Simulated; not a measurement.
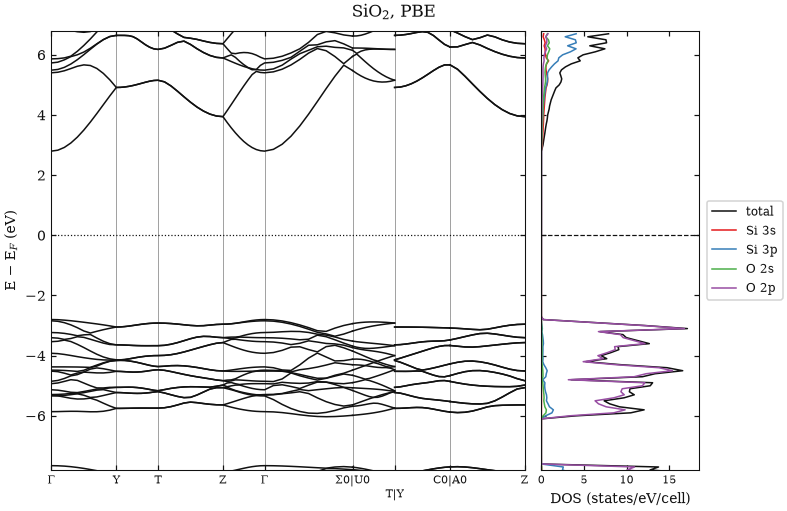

Band structure and density of states of SiO₂, space group Fddd, 12 atoms in the cell. Method: DFT PBE, scalar-relativistic, plane waves, PAW, no spin polarisation, 6×6×6 k mesh, 420 eV cutoff, Gaussian smearing of 0.02 eV. Energies are counted from the Fermi level. The partial curves are projected on Löwdin-orthogonalised atomic shells.

The material is gapped. The gap along this path is 5.60 eV and direct: both edges lie at Γ. The top valence level at Γ is a single band, not degenerate (spin aside). The next level lies only 0.04 eV lower. The top valence band spans 0.4 eV and the lowest conduction band 2.9 eV. The direct gaps are 7.96 eV at Y, 8.07 eV at T and 6.90 eV at Z.

Run time: the PBE single point behind this (12 atoms in its input) needed 70 s of wall time on 2 threads of Arm Neoverse V1, with a peak memory of 0.96 GiB. The host was shared, and the program was a development build.
